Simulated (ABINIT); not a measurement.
# MgS (F-43m) in ABINIT: convergence with boxcutmin

Aim: find how far boxcutmin must go before the results for MgS settle, at PBE. This setting moves, with any that are tied to it; all else stays.

Program: ABINIT 10.8.3 (patched build). These are calculated values, not measurements. Logs are shortened: lines on timing, memory, paths and dates and some standing lists are left out, and cuts for length are marked. The log counts tension as positive stress, the text compression.

## 1. The structure

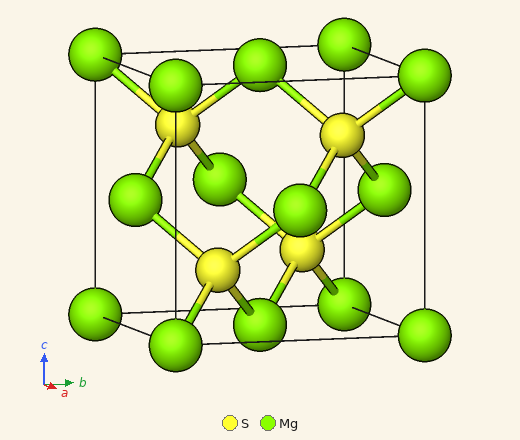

The structure, seen slightly off an axis (sulfur yellow, magnesium green).

The cell comes from a database or a generator and needn't be the stable form of this composition.

## 2. With boxcutmin 1.3

run.abi

```
# Pseudopotentials
pp_dirpath "./"
pseudos "S.upf, Mg.upf"

# Structure
acell 3*1.0
rprim
     0.0000000000     5.3538209666     5.3538209666
     5.3538209666     0.0000000000     5.3538209666
     5.3538209666     5.3538209666     0.0000000000
ntypat 2
znucl 16 12
natom 2
typat 1 2
xred
     0.2500000000     0.2500000000     0.2500000000
     0.0000000000     0.0000000000     0.0000000000

# Plane-wave basis
ecut 1142.878222 eV

# k points
kptopt 1
ngkpt 8 8 8
nshiftk 1
shiftk 0.0 0.0 0.0

# Exchange and correlation
ixc 11

# Bands and occupations
nband 12
occopt 6
tsmear 0.00183747

# SCF cycle
nstep 100
tolvrs 1.0e-10
boxcutmin 1.3

# Output
iomode 3
prtwf 0
prtden 0
prteig 0
prtebands 0
enunit 2
```

Potentials or basis: PseudoDojo NC SR PBE v0.5 stringent.

The run is started by

```sh
$ abinit run.abi > log 2>&1
```

run.abo:

```text
.Version 10.8.3 of ABINIT
 Symmetries : space group F-4 3 m (#216); Bravais cF (face-center cubic)
================================================================================
 Values of the parameters that define the memory need of the present run
     intxc =       0    ionmov =       0      iscf =       7    lmnmax =       6
     lnmax =       6     mgfft =      30  mpssoang =       3    mqgrid =    3001
     natom =       2  nloc_mem =       1    nspden =       1   nspinor =       1
    nsppol =       1      nsym =      24    n1xccc =    2501    ntypat =       2
    occopt =       6   xclevel =       2
       mpw =        4006          nfft =       27000          nkpt =          29
================================================================================
================================================================================

--------------------------------------------------------------------------------
------------- Echo of variables that govern the present computation ------------
--------------------------------------------------------------------------------
 -outvars: echo values of preprocessed input variables --------
            acell      1.0000000000E+00  1.0000000000E+00  1.0000000000E+00 Bohr
              amu      3.20660000E+01  2.43050000E+01
        boxcutmin      1.30000000E+00
             ecut      4.20000000E+01 Hartree
           enunit           2
              ixc          11
         kptrlatt        8    0    0      0    8    0      0    0    8
          kptrlen      6.05715698E+01
            natom           2
            nband          12
            ngfft          30      30      30
             nkpt          29
            nstep         100
             nsym          24
           ntypat           2
           occopt           6
           prtden           0
        prtebands           0
           prteig           0
            prtwf           0
            rprim      0.0000000000E+00  5.3538209666E+00  5.3538209666E+00
                       5.3538209666E+00  0.0000000000E+00  5.3538209666E+00
                       5.3538209666E+00  5.3538209666E+00  0.0000000000E+00
          spgroup         216
           tolvrs      1.00000000E-10
           tsmear      1.83747000E-03 Hartree
            typat      1  2
           xangst      1.4165600224E+00  1.4165600224E+00  1.4165600224E+00
                       0.0000000000E+00  0.0000000000E+00  0.0000000000E+00
            xcart      2.6769104833E+00  2.6769104833E+00  2.6769104833E+00
                       0.0000000000E+00  0.0000000000E+00  0.0000000000E+00
             xred      2.5000000000E-01  2.5000000000E-01  2.5000000000E-01
                       0.0000000000E+00  0.0000000000E+00  0.0000000000E+00
            znucl       16.00000   12.00000

================================================================================

 chkinp: Checking input parameters for consistency.
[... 97 lines left out ...]
force_length_stats: {min:   0.00000000E+00, max:   0.00000000E+00, mean:   0.00000000E+00, }
...

 Integrated electronic density in atomic spheres:
 ------------------------------------------------
 Atom  Sphere_radius  Integrated_density
    1        2.00000          4.00830941
    2        2.00000          8.29979444
================================================================================

 ----iterations are completed or convergence reached----

 Mean square residual over all n,k,spin=   19.947E-10; max=  44.008E-08
 reduced coordinates (array xred) for    2 atoms
       0.250000000000      0.250000000000      0.250000000000
       0.000000000000      0.000000000000      0.000000000000
 rms dE/dt=  0.0000E+00; max dE/dt=  0.0000E+00; dE/dt below (all hartree)
    1       0.000000000000      0.000000000000      0.000000000000
    2       0.000000000000      0.000000000000      0.000000000000

 cartesian coordinates (angstrom) at end:
    1      1.41656002242869     1.41656002242869     1.41656002242869
    2      0.00000000000000     0.00000000000000     0.00000000000000

 cartesian forces (hartree/bohr) at end:
    1     -0.00000000000000    -0.00000000000000    -0.00000000000000
    2     -0.00000000000000    -0.00000000000000    -0.00000000000000
 frms,max,avg= 0.0000000E+00 0.0000000E+00   0.000E+00  0.000E+00  0.000E+00 h/b

 cartesian forces (eV/Angstrom) at end:
    1     -0.00000000000000    -0.00000000000000    -0.00000000000000
    2     -0.00000000000000    -0.00000000000000    -0.00000000000000
 frms,max,avg= 0.0000000E+00 0.0000000E+00   0.000E+00  0.000E+00  0.000E+00 e/A
 length scales=  1.000000000000  1.000000000000  1.000000000000 bohr
              =  0.529177210544  0.529177210544  0.529177210544 angstroms
 Fermi (or HOMO) energy (hartree) =   0.11873   Average Vxc (hartree)=  -0.31417
 Eigenvalues (hartree) for nkpt=  29  k points:
 kpt#   1, nband= 12, wtk=  0.00195, kpt=  0.0000  0.0000  0.0000 (reduced coord)
  -2.65870   -1.43801   -1.43774   -1.43774   -0.35953    0.05439    0.05439    0.05439
   0.18085    0.34552    0.34552    0.34563
      occupation numbers for kpt#   1
   2.00000    2.00000    2.00000    2.00000    2.00000    2.00000    2.00000    2.00000
   0.00000    0.00000    0.00000    0.00000
 prteigrs : prtvol=0 or 1, do not print more k-points.

 Fermi (or HOMO) energy (eV) =   3.23093   Average Vxc (eV)=  -8.54892
 Eigenvalues (   eV  ) for nkpt=  29  k points:
 kpt#   1, nband= 12, wtk=  0.00195, kpt=  0.0000  0.0000  0.0000 (reduced coord)
 -72.34701  -39.13032  -39.12283  -39.12283   -9.78333    1.48015    1.48016    1.48016
   4.92116    9.40209    9.40209    9.40520
 prteigrs : prtvol=0 or 1, do not print more k-points.

--- !EnergyTerms
iteration_state     : {dtset: 1, }
comment             : Components of total free energy in Hartree
kinetic             :  3.78782857312387E+01
hartree             :  2.55378742998170E+01
xc                  : -1.11202506982552E+01
Ewald energy        : -3.36102739974484E+01
psp_core            :  9.52476360643662E-01
local_psp           : -7.35833378892298E+01
non_local_psp       : -1.65597510202837E+01
internal            : -7.05049772135178E+01
'-kT*entropy'       : -3.59204019169453E-18
total_energy        : -7.05049772135178E+01
total_energy_eV     : -1.91853816722112E+03
band_energy         : -1.45856593194902E+01
...

 Cartesian components of stress tensor (hartree/bohr^3)
  sigma(1 1)= -5.24750018E-05  sigma(3 2)=  0.00000000E+00
  sigma(2 2)= -5.24750018E-05  sigma(3 1)=  0.00000000E+00
  sigma(3 3)= -5.24750018E-05  sigma(2 1)=  0.00000000E+00

-Cartesian components of stress tensor (GPa)         [Pressure=  1.5439E+00 GPa]
- sigma(1 1)= -1.54386785E+00  sigma(3 2)=  0.00000000E+00
- sigma(2 2)= -1.54386785E+00  sigma(3 1)=  0.00000000E+00
- sigma(3 3)= -1.54386785E+00  sigma(2 1)=  0.00000000E+00

== END DATASET(S) ==============================================================
================================================================================

 -outvars: echo values of variables after computation  --------
            acell      1.0000000000E+00  1.0000000000E+00  1.0000000000E+00 Bohr
           etotal     -7.0504977214E+01
            fcart     -0.0000000000E+00 -0.0000000000E+00 -0.0000000000E+00
                      -0.0000000000E+00 -0.0000000000E+00 -0.0000000000E+00
            rprim      0.0000000000E+00  5.3538209666E+00  5.3538209666E+00
                       5.3538209666E+00  0.0000000000E+00  5.3538209666E+00
                       5.3538209666E+00  5.3538209666E+00  0.0000000000E+00
           strten     -5.2475001783E-05 -5.2475001783E-05 -5.2475001783E-05
                       0.0000000000E+00  0.0000000000E+00  0.0000000000E+00
           xangst      1.4165600224E+00  1.4165600224E+00  1.4165600224E+00
                       0.0000000000E+00  0.0000000000E+00  0.0000000000E+00
             xred      2.5000000000E-01  2.5000000000E-01  2.5000000000E-01
                       0.0000000000E+00  0.0000000000E+00  0.0000000000E+00
 Calculation completed.
```

Wall time 23 s (1 thread of Arm Neoverse V1, shared host); peak memory 0.08 GiB.

What came out:

| Quantity | Value |
| --- | --- |
| Free energy | -1918.5382 eV |
| Pressure | 1.5 GPa |
| Band gap on the k mesh | 3.44 eV, direct |
| Valence electrons inside the program's atomic spheres | S 4.01; Mg 8.30 |

## 3. With boxcutmin 1.5

Changes to run.abi since step 2:

```diff
@@ -38,3 +38,3 @@
 tolvrs 1.0e-10
-boxcutmin 1.3
+boxcutmin 1.5
```

Potentials or basis: PseudoDojo NC SR PBE v0.5 stringent.

The run is started by

```sh
$ abinit run.abi > log 2>&1
```

It took 31 s on 1 thread of Arm Neoverse V1, shared host; peak memory 0.08 GiB.

The run converged. Its results:

| Quantity | Value |
| --- | --- |
| Free energy | -1918.5192 eV |
| Pressure | 1.0 GPa |
| Band gap on the k mesh | 3.44 eV, direct |
| Valence electrons inside the program's atomic spheres | S 3.98; Mg 8.31 |

## 4. With boxcutmin 1.7

Changes to run.abi since step 3:

```diff
@@ -38,3 +38,3 @@
 tolvrs 1.0e-10
-boxcutmin 1.5
+boxcutmin 1.7
```

The run is started by

```sh
$ abinit run.abi > log 2>&1
```

Wall time 35 s (1 thread of Arm Neoverse V1, shared host); peak memory 0.09 GiB.

It converged, with:

| Item | Value |
| --- | --- |
| Free energy | -1918.5189 eV |
| Pressure | 1.0 GPa |
| Band gap on the k mesh | 3.44 eV, direct |
| Valence electrons inside the program's atomic spheres | S 3.97; Mg 8.31 |

## 5. With boxcutmin 1.85

Changes to run.abi since step 4:

```diff
@@ -38,3 +38,3 @@
 tolvrs 1.0e-10
-boxcutmin 1.7
+boxcutmin 1.85
```

The run is started by

```sh
$ abinit run.abi > log 2>&1
```

Run time: 43 s. Hardware: 1 thread of Arm Neoverse V1, shared host; peak memory 0.1 GiB.

It converged, with:

```
Free energy                                           : -1918.5188 eV
Pressure                                              : 1.0 GPa
Band gap on the k mesh                                : 3.44 eV, direct
Valence electrons inside the program's atomic spheres : S 3.96; Mg 8.31
```

## 6. With boxcutmin 2

Changes to run.abi since step 5:

```diff
@@ -38,3 +38,3 @@
 tolvrs 1.0e-10
-boxcutmin 1.85
+boxcutmin 2.0
```

Potentials or basis: PseudoDojo NC SR PBE v0.5 stringent.

The run is started by

```sh
$ abinit run.abi > log 2>&1
```

Run time: 46 s. Hardware: 1 thread of Arm Neoverse V1, shared host; peak memory 0.1 GiB.

It converged, with:

| Property | Result |
| --- | --- |
| Free energy | -1918.5187 eV |
| Pressure | 1.0 GPa |
| Band gap on the k mesh | 3.44 eV, direct |
| Valence electrons inside the program's atomic spheres | S 3.97; Mg 8.31 |

## 7. With boxcutmin 2.3

Changes to run.abi since step 6:

```diff
@@ -38,3 +38,3 @@
 tolvrs 1.0e-10
-boxcutmin 2.0
+boxcutmin 2.3
```

The run is started by

```sh
$ abinit run.abi > log 2>&1
```

It took 63 s on 1 thread of Arm Neoverse V1, shared host; peak memory 0.12 GiB.

The run converged. Its results:

```yaml
Free_energy: -1918.5186 eV
Pressure: 1.0 GPa
Band_gap_on_the_k_mesh: 3.44 eV, direct
Valence_electrons_inside_the_program's_atomic_spheres: S 3.97; Mg 8.31
```

## 8. With boxcutmin 2.7

Changes to run.abi since step 7:

```diff
@@ -38,3 +38,3 @@
 tolvrs 1.0e-10
-boxcutmin 2.3
+boxcutmin 2.7
```

The run is started by

```sh
$ abinit run.abi > log 2>&1
```

Wall time 73 s (1 thread of Arm Neoverse V1, shared host); peak memory 0.14 GiB.

The run converged. Its results:

```
Free energy                                           : -1918.5186 eV
Pressure                                              : 1.0 GPa
Band gap on the k mesh                                : 3.44 eV, direct
Valence electrons inside the program's atomic spheres : S 3.98; Mg 8.31
```

## 9. Result

| boxcutmin | energy less the tightest run (meV/atom) | pressure (GPa) | SCF cycles | CPU time (s) | peak memory (GiB) |
| --- | --- | --- | --- | --- | --- |
| 1.3 | -9.79 | 1.54 | 9 | 23 | 0.08 |
| 1.5 | -0.33 | 0.98 | 10 | 31 | 0.08 |
| 1.7 | -0.17 | 0.98 | 10 | 35 | 0.09 |
| 1.85 | -0.09 | 0.98 | 10 | 43 | 0.1 |
| 2 | -0.06 | 0.98 | 10 | 46 | 0.1 |
| 2.3 | -0.02 | 0.98 | 10 | 63 | 0.12 |
| 2.7 | 0.00 | 0.98 | 10 | 73 | 0.14 |

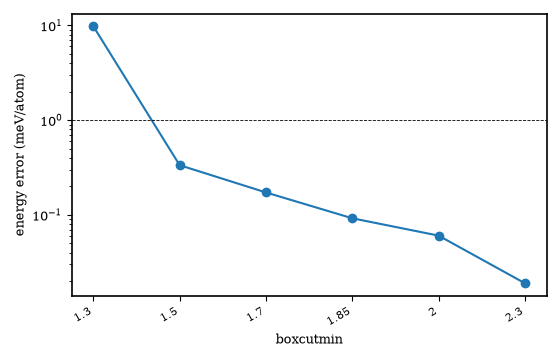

Size of the energy error against the tightest run, which is left out; errors under 0.01 meV/atom are drawn at 0.01, and the dashed line marks 1 meV/atom.

Against the tightest run, the energy stays within 1 meV/atom from 1.5 on; the pressure stays within 0.1 GPa from 1.5 on. The tightest run that finished is the yardstick and may itself not be fully converged.
